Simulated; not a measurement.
# C4H: single-point calculation

- system: C4H (slab, 10 atoms in the cell)
- method: DFT PBE+D3(BJ), scalar-relativistic, plane waves, PAW, PAW set soft_1, no spin polarisation

The structure derives from an entry of the Crystallography Open Database. Figures and captions count atoms from 1; the log counts them from 0 in places.

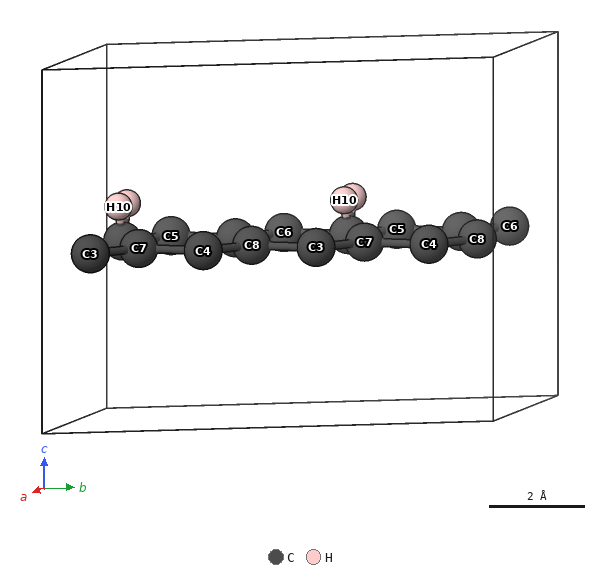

The structure as given in the input (ball-and-stick view of the 1 × 2 repeat of the cell, with the vacuum cut short, seen slightly off an axis; atoms are numbered from 1 in the order of the input). An atom can appear more than once, as a periodic image.

## Key numbers

```csv
quantity,value
outcome,converged
electrons treated,34
free energy,−2027.2543 eV
"vacuum level above the Fermi level, top face",2.35 eV
"vacuum level above the Fermi level, bottom face",3.79 eV
Fermi energy,−0.895 eV
gap on the k-point mesh,0.35 eV
vacuum level above the Fermi level (upper face),2.35 eV
largest force (length of the vector),28.360 eV/Å
hardware,"1 thread of Arm Neoverse V1, 24 GiB of memory available, shared host"
wall time,17 s
peak memory,0.47 GiB
```

## Notes

Warnings of the run: the exchange-correlation potential is rough where the density is thin.

## Input file
```yaml
crystal:
  lattice:
    - [4.9313048819, 0.0, 0.0]
    - [-2.4656524409, 4.2706353015, 0.0]
    - [0.0, 0.0, 18.0000331942]
  atoms:
    - { symbol: C, position: [0.3333333333, 0.1666666667, 0.2222236565] }
    - { symbol: C, position: [0.3333333333, 0.6666666667, 0.2222236565] }
    - { symbol: C, position: [0.8333333333, 0.1666666667, 0.2222236565] }
    - { symbol: C, position: [0.8333333333, 0.6666666667, 0.2222236565] }
    - { symbol: C, position: [0.1666666667, 0.3333333333, 0.2222218124] }
    - { symbol: C, position: [0.1666666667, 0.8333333333, 0.2222218124] }
    - { symbol: C, position: [0.6666666667, 0.3333333333, 0.2222218124] }
    - { symbol: C, position: [0.6666666667, 0.8333333333, 0.2222218124] }
    - { symbol: H, position: [0.2674278564, 0.1666666667, 0.2650013554] }
    - { symbol: H, position: [0.3992388102, 0.1666666667, 0.2650013554] }
basis:
  ecutwfc: 420
kpoints:
  mp_grid: { grid: [6, 6, 1] }
hamiltonian:
  xc: pbe
  pseudopotentials: { kind: paw, paw: { folder: soft_1 } }
  dispersion: d3bj
scf:
  occupations: { method: gaussian, width: 0.1 }
output:
  forces: true
  eigenvalues: true
  write_density: true
  write_potential: true
  elf: true
  volumetric_format: npy
efield:
  axis: 3
  dipole_correction: true
  ramp_width: 0.04
```

Launched with:
```bash
dft run input.yaml --threads 1 --pin off --max-ram 3072MiB --backend cpu --events-out ev --progress --plain --runs-dir out
```

## What the program printed
```
Engine: dft, aarch64-unknown-linux-gnu
Pseudopotentials: kind: paw
Pseudopotential: C, paw, valence charge 4, recommended cutoff 420 eV (normal), [file]
Pseudopotential: H, paw, valence charge 1, recommended cutoff 420 eV (normal), [file]
Functional definition: PBE
  parameter kappa = 0.804
  parameter beta = 0.06672455060314922
  exchange = pbe_x(kappa = kappa, mu = beta*pi^2/3)
  correlation = pbe_c(beta = beta)
Crystal: 10 atoms, lattice volume = 379.077 Å³
Basis set: ecut = 420 eV, 7375 PW (Γ), exchange–correlation on 72×72×250 points (8 copies of the dense FFT grid, shifted against one another)
Bands: 27, of which v1, the nominal top of the filled ones, is band 17 counted from 1 (16 counted from 0)
Symmetry: 2 space group operations
Space group: Cm (ITA 8), of the structure as read, at distance tolerance 7.2e-5 Å
k-points: 13 of 36 (time reversal used)
Non-local potential: C, projectors of the file, l = 0: 2, l = 1: 2, l = 2: 1
Non-local potential: H, projectors of the file, l = 0: 2, l = 1: 1
PAW form: soft (Blöchl's): semilocal exchange-correlation on the pseudo side does not see the compensation charge
PAW one-centre angular grid: C, 110 points (default); XC on 64 Gauss nodes
PAW one-centre angular grid: H, 110 points (default); XC on 64 Gauss nodes
Initial density: superposition of atomic densities (neutral atoms: chi_scale 0, normalization atom)
Initial wavefunctions: pseudopotential atomic-orbital guess
Functional: x = pbe(κ = 0.804, μ = 0.2195149727645171), c = pbe(β = 0.06672455060314922)
SCF iter   1: F=—  HF=-2034.348037 eV  |F-HF|=—  |Δ(HF+E_count)|=         —  Δρ=7.00e-2  dr2=1.68e1  ethr=3.10e-3  p=0.000 e·Å  D=2.58e-7 V/Å  ΔV_dip=-0.00 eV  dr2_dipole=2.58e-2  V_vac-E_F(+/−)=7.79/7.79 eV  ⟨swp⟩=6.8  Hψ=2175  notcnv=0  defer=12
efield: sawtooth ramp at fractional position 0.7236 (placed from the atoms, in the widest stretch of the axis that holds none; the zero of the levels goes with the place), width 0.0400; the density the first Hamiltonian is built on has a dipole p = 0.000 e·Å; the dipole correction subtracts the counter field D = 2.58e-7 V/Å, which shifts the + side's vacuum level by -0.00 eV against the − side's; the planar-averaged density in the ramp window peaks in size at 1.6e-6 e/Å³
preconditioner: auto → Resta (q_TF=auto, 1.825 Å⁻¹)  ε∞=1.4  [insulator: Δε(μ)=0.911 eV  Ē_g=16.438 eV  σ=0.100 eV  W_gap=1.00  n_scr=52 (ndim 8)  ℏωp=10.8 eV  f_vac=0.741  D(μ)=0.00/eV (n_scr^D=0)  ε∞_Penn≈1.4  vacuum switching on, ρ_ref=2.0e-2 e/Å³]
SCF iter   2: F=—  HF=-2027.950604 eV  |F-HF|=—  |Δ(HF+E_count)|=    6.40e0  Δρ=2.65e-2  dr2=2.06e0  ethr=3.10e-3  p=0.127 e·Å  D=6.08e-2 V/Å  ΔV_dip=-1.10 eV  dr2_dipole=3.96e-4  V_vac-E_F(+/−)=4.16/5.25 eV  ⟨swp⟩=4.4  Hψ=1049  notcnv=0  defer=51
SCF iter   3: F=—  HF=-2027.288302 eV  |F-HF|=—  |Δ(HF+E_count)|=   6.62e-1  Δρ=6.92e-3  dr2=1.59e-1  ethr=3.10e-3  p=0.146 e·Å  D=6.97e-2 V/Å  ΔV_dip=-1.26 eV  dr2_dipole=1.17e-3  V_vac-E_F(+/−)=2.50/3.75 eV  ⟨swp⟩=3.5  Hψ=808  notcnv=0  defer=55
SCF iter   4: F=—  HF=-2027.252642 eV  |F-HF|=—  |Δ(HF+E_count)|=   3.57e-2  Δρ=2.55e-3  dr2=1.16e-2  ethr=4.68e-4  p=0.170 e·Å  D=8.09e-2 V/Å  ΔV_dip=-1.46 eV  dr2_dipole=1.97e-5  V_vac-E_F(+/−)=2.36/3.81 eV  ⟨swp⟩=2.5  Hψ=602  notcnv=0  defer=51
SCF iter   5: F=—  HF=-2027.254516 eV  |F-HF|=—  |Δ(HF+E_count)|=   1.87e-3  Δρ=6.69e-4  dr2=1.38e-3  ethr=3.41e-5  p=0.167 e·Å  D=7.96e-2 V/Å  ΔV_dip=-1.43 eV  dr2_dipole=2.17e-7  V_vac-E_F(+/−)=2.38/3.81 eV  ⟨swp⟩=2.2  Hψ=502  notcnv=0  defer=51
SCF iter   6: F=—  HF=-2027.254404 eV  |F-HF|=—  |Δ(HF+E_count)|=   1.12e-4  Δρ=1.39e-4  dr2=8.41e-5  ethr=4.06e-6  p=0.167 e·Å  D=7.96e-2 V/Å  ΔV_dip=-1.43 eV  dr2_dipole=6.90e-7  V_vac-E_F(+/−)=2.36/3.80 eV  ⟨swp⟩=2.0  Hψ=510  notcnv=0  defer=51
SCF iter   7: F=—  HF=-2027.254329 eV  |F-HF|=—  |Δ(HF+E_count)|=   7.51e-5  Δρ=5.09e-5  dr2=6.93e-6  ethr=2.47e-7  p=0.167 e·Å  D=7.99e-2 V/Å  ΔV_dip=-1.44 eV  dr2_dipole=2.90e-8  V_vac-E_F(+/−)=2.36/3.79 eV  ⟨swp⟩=2.2  Hψ=522  notcnv=0  defer=51
SCF iter   8: F=—  HF=-2027.254332 eV  |F-HF|=—  |Δ(HF+E_count)|=   3.45e-6  Δρ=2.01e-5  dr2=6.30e-7  ethr=2.04e-8  p=0.167 e·Å  D=7.99e-2 V/Å  ΔV_dip=-1.44 eV  dr2_dipole=3.34e-9  V_vac-E_F(+/−)=2.35/3.79 eV  ⟨swp⟩=2.0  Hψ=521  notcnv=0  defer=51
SCF iter   9: F=-2027.254333 eV  HF=-2027.254333 eV  |F-HF|=2.21e-8  |Δ(HF+E_count)|=   6.44e-7  Δρ=2.94e-6  dr2=1.59e-8  ethr=2.94e-10  p=0.167 e·Å  D=7.99e-2 V/Å  ΔV_dip=-1.44 eV  dr2_dipole=7.70e-11  V_vac-E_F(+/−)=2.35/3.79 eV  ⟨swp⟩=26.4  Hψ=4327  notcnv=0
SCF 1 converged in 9 iterations: F = -2027.254333 eV  dr2 = 1.59e-8
  greatest PAW one-centre occupation: 0.730 electrons in one spin orbital (limit 2), on the C atom at site 0 (counted from 0), in its partial waves of l = 0
```

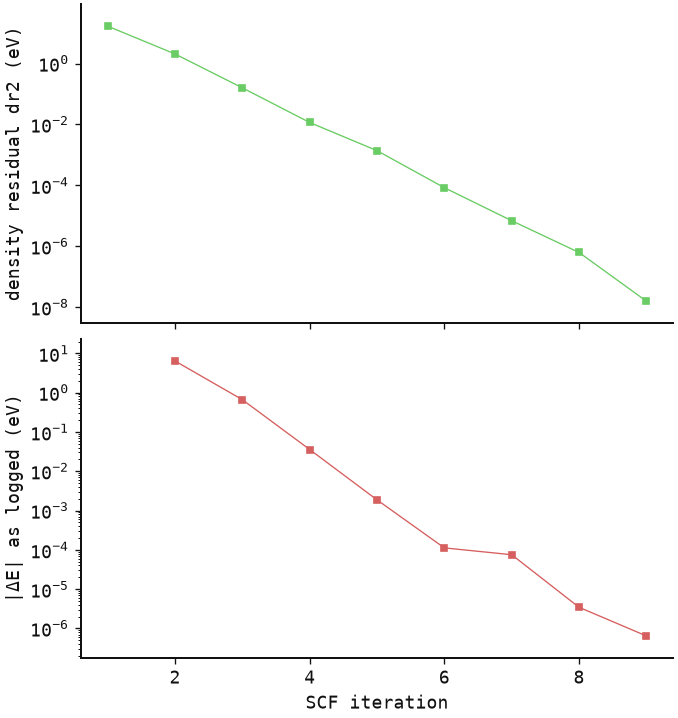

Convergence of the self-consistent field: density residual dr2 and size of the energy change against the SCF iteration. The residual falls at every step.

```
WARN: The output density's exchange-correlation potential varies sharply where the density is thin. Do not read a vacuum level from v_tot or v_xc, or from such a field of the output density. On a cell that repeats whose density bears no net charge and no dipole along the vacuum's axis use v_es (v_loc + v_h of the components); under efield.dipole_correction with no amplitude use v_es + v_field, which holds any external_charges[].barrier, or the levels of the report's work_function block, which leave it out; under a non-zero efield.amplitude the vacuum is tilted and has no level; on a cell that repeats and bears such a dipole with no correction it is tilted too, and efield.dipole_correction with no amplitude gives each side of its ramp a level where efield: is served; in a cell that repeats whose density bears a net charge (total_charge, or a fill off its count) it is curved and has none; of a slab under crystal.periodic whose density bears no net charge use v_es, which has a level on each side, short of where the two are joined; of another it falls or rises all the way out and has none; of a slab beside external_charges read slab_vacuum_level instead, which it has where they leave it neutral. The grid or the basis barely resolves most such structure, and the values can differ between equally converged runs; as a rule a tighter scf.convergence.dr2_threshold does not remove it. Where the density itself ripples (under the LDA too) a higher basis.ecutwfc lessens it. The files hold the spikes' plane waves up to the density's cutoff. Files: v_tot_of_output_density and the like, and their columns of v_z.tsv (output.write_potential); v_xc_of_output_density and the like, and their columns of v_comp_z.tsv (output.write_potential_components). Measured: with its Gaussian average of σ = 0.25 Å subtracted twice, the exchange-correlation potential is over 0.1 eV at 2 of the grid points where the equally averaged density (valence and model cores) is under 1e-3 e/Å³, and 0.101 eV at the most among them, at an averaged density of 1.0e-7 e/Å³. See output.write_potential in the manual, Limitations
SCF converged after 9 iterations
Free energy (F): -2027.254333 eV
Harris-Foulkes:  -2027.254333 eV  (|F-HF|=2.21e-8)
Internal energy: -2027.254191 eV  (E = F + TS)
E sigma→0 (E₀):  -2027.254262 eV
Entropy (-TS):   -0.000142 eV (-0.014 meV/atom)
Fermi energy:    -0.895201 eV
Dipole field:    D = 0.079900 V/Å  (p = 0.167385 e·Å, saw-weighted, corrected)
Work function:   Φ+ = 2.3548 eV   Φ− = 3.7929 eV
Levels:          The Fermi level and band energies are counted from a zero that moves with the ramp; work functions are not
--- Per-component energies (eV) ---
  E_band       = -389.814192
  E_kinetic    = 771.107724
  E_local      = -12992.109927  (includes V_loc(G=0)·N_el)
  E_nonlocal   = 192.753082
  E_hartree    = 6100.712752
  E_xc         = -400.954131
  E_vxc        = -495.468576  (∫ρ·V_xc dr)
  E_paw        = -805.467921  (= ΣΔE_a)
  E_vpaw       = -68.452837  (= ΣTr[D̂ρ^β])
  E_aug_tail   = -0.003428  (compensation charges beyond the density's cutoff)
  E_efield     = 0.006687  (sawtooth field / dipole correction)
  E_vefield    = 0.936222  (∫n·V_field dr)
  E_ewald      = 5107.481198
  E_disp       = -0.780228  (pairwise vdW)
  E_smearing   = -0.000142  (= −TS)
  E_closure    = -0.000000  (closes the sum)
  Σ components = -2027.254333   (vs F -2027.254333, Δ=0.00e0)
--- Forces (eV/Å), atoms counted from 1 ---
  atom   1  C     -0.00000000    -1.03690691   -28.34107151
  atom   2  C     -0.13750139     0.12136478    -0.18204349
  atom   3  C     -0.00000000    -0.04748614    -0.26074593
  atom   4  C      0.13750139     0.12136478    -0.18204349
  atom   5  C     -5.36410202     3.26421537    -2.34817840
  atom   6  C     -0.00000000    -6.17078761    -2.61862494
  atom   7  C      5.36410202     3.26421537    -2.34817840
  atom   8  C     -0.00000000    -0.02618818     0.06391037
  atom   9  H    -14.16854713     0.25511076    18.10857778
  atom  10  H     14.16854713     0.25511076    18.10857778
  max |Σ_I F_I| component: 1.80e-4 eV/Å
--- Band table (eV; the first three rows and the last of 13) ---
  k-point 0: bands = ["-26.2237", "-19.5959", "-17.0020", "-16.3000", "-15.4155", "-15.3257", "-14.8784", "-12.4693", "-9.4053", "-8.7347", "-8.1433", "-7.6079", "-5.2032", "-4.9990", "-4.2610", "-4.1357", "-1.3526", "-0.7192", "-0.3492", "0.4544", "1.9184", "2.3395", "3.5137", "3.8837", "4.1197", "4.7382", "4.9402"]
  k-point 1: bands = ["-26.2057", "-19.6359", "-17.2742", "-16.9670", "-15.3797", "-14.8991", "-13.6226", "-12.3616", "-9.5340", "-9.2109", "-8.3416", "-7.5365", "-5.6120", "-5.4932", "-4.6590", "-4.4057", "-1.4313", "-0.4005", "0.6366", "0.6997", "2.1427", "2.5678", "3.7311", "4.1509", "4.4395", "5.2502", "5.4233"]
  k-point 2: bands = ["-26.1688", "-19.6943", "-17.7893", "-17.6228", "-14.9020", "-13.8985", "-12.4424", "-11.5778", "-10.2636", "-9.9860", "-8.3165", "-7.6344", "-7.0861", "-6.1226", "-5.4566", "-4.6514", "-1.2223", "0.2596", "1.2838", "2.3942", "2.8123", "3.2541", "3.9274", "4.4971", "4.7766", "4.9532", "5.5450"]
  k-point 12: bands = ["-26.1447", "-19.8097", "-18.5365", "-16.8234", "-14.8318", "-13.2328", "-12.9747", "-10.9378", "-10.5250", "-9.4728", "-8.4979", "-8.0926", "-7.4374", "-6.8498", "-6.1463", "-4.1420", "-1.5689", "1.1120", "1.8652", "3.0950", "3.3898", "3.6384", "3.9345", "4.6149", "4.8942", "4.9877", "5.2230"]
```

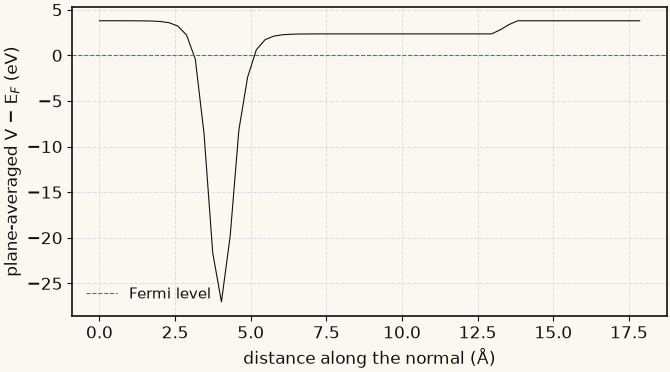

Plane average of the electrostatic potential energy of an electron across the cell, from the Fermi level. The vacuum level lies 2.35 eV above the Fermi level on the upper side and 3.79 eV on the lower.

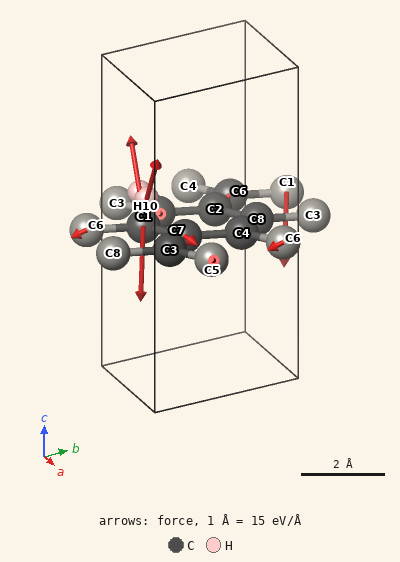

Forces on the atoms as red arrows (ball-and-stick view of the cell of the calculation, with the vacuum cut short, seen slightly off an axis; neighbours outside the cell are drawn fainter; atoms are numbered from 1 in the order of the input); the smallest are left out. The largest act on C1 (28.36 eV/Å); H9, H10 (22.99 eV/Å). The geometry is not a stationary point of this energy.

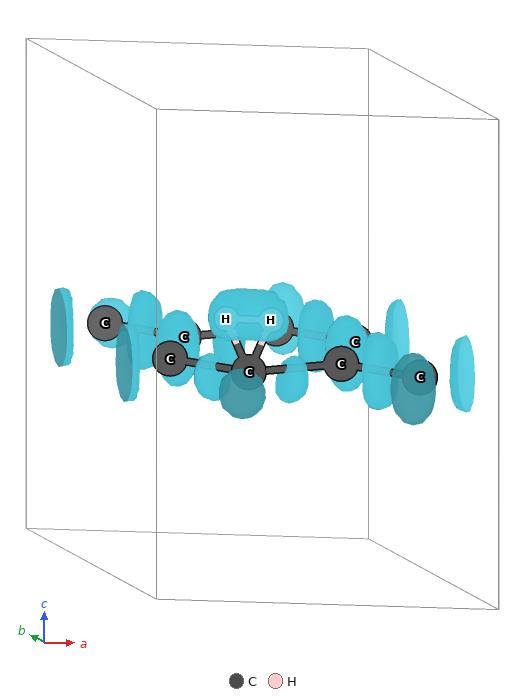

Isosurface of the ELF at 0.85 (cyan), seen slightly off an axis. Core shells and regions of very low density are left out. Sticks mark near contacts. The ELF exceeds this value in twelve regions between bonded C–C atoms (shared pairs) and one joined region spread over several atoms (C, H), counted in one cell of 10 atoms. Along the contacts the grid gives the following. H–H (0.65 Å): the ELF is about 0.95 at the midpoint (a covalent bond by its length). C–H (0.84 Å): the ELF climbs to about 0.95 towards the hydrogen, as it does in any bond to H. The fields are those of the smooth PAW valence density.

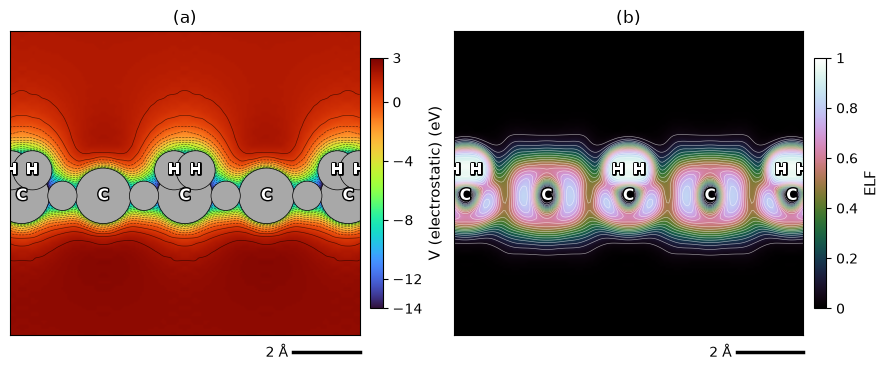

(a) electrostatic potential (local pseudopotential plus Hartree) felt by an electron; (b) ELF on the (010) plane of the calculation cell, a cut from vacuum to vacuum. Grey discs, where drawn, cover atomic cores. C–H (0.84 Å): the ELF climbs to about 0.95 towards the hydrogen.
